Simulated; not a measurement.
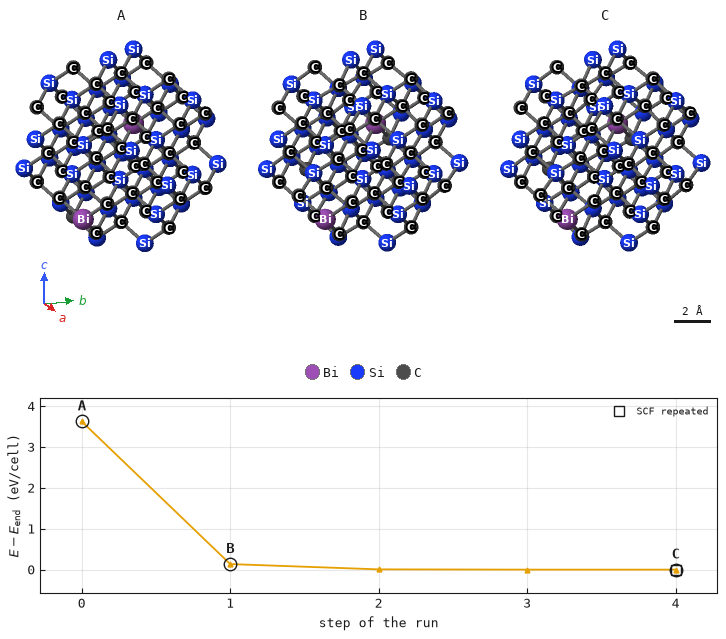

Frames of a relaxation of a defect cell of composition Si15BiC16, marked on the history of the run. The picture is a ball-and-stick view of the atoms within 5.8 Å of the atom that moves most (axes of the conventional cell (2 times the calculation's cell) (origin shifted)), seen slightly off an axis. Lengths and directions refer to the drawn axes.

These are results of an electronic-structure code, DFT PBEsol, scalar-relativistic, plane waves, PAW, not measurements. Set-up: plane-wave cutoff 420 eV; k-point mesh 2 × 2 × 2; occupations gaussian; smearing width 0.02 eV; mesh shifted by (0.5, 0.5, 0.5); collinear spin; atoms relaxed in a fixed cell; force threshold 0.03 eV/Å; at most 40 steps.

> What happens along the run?

The largest moves, 0.25 Å, are those of C atoms. By element the largest moves are C 0.25 Å, Si 0.06 Å. Bi stays in place. The cell doesn't change. Among the contacts that change: Bi–C 1.887 → 2.134 Å, C–Si 1.887 → 1.863 Å. Bond angles that change, for instance: C–Si–C 109.5° → 102.6°, Bi–C–Si 109.5° → 103.4°, Si–C–Si 109.5° → 114.8°. Over 3 accepted moves (4 points after the start) the energy falls by 3.625 eV per cell of the calculation. Largest force component: 4.6 eV/Å at the start, 0.028 eV/Å at the end. 1 step only repeated the SCF at the same geometry. Cost: 16 s on 8 threads of Arm Neoverse V2 (shared host), peak memory 1 GiB. From step 0 to 1: C atoms move most (0.20 Å), energy −3.490 eV per cell of the calculation. From step 1 to 4: C atoms move most (0.05 Å), energy −0.135 eV per cell of the calculation.

```
step  E − E(0), meV/atom  largest force component, eV/Å                         note
   0                0.00                         4.6447                             
   1             -109.06                         0.7059                             
   2             -113.10                         0.1209                             
   3             -113.29                         0.0279                             
   4             -113.29                         0.0279  same geometry, SCF repeated
```

Limits of the set-up: the k-point mesh may be coarse for a cell with partly filled bands; the periodic images lie only 7.5 Å apart, so the values are limited by the cell's size.
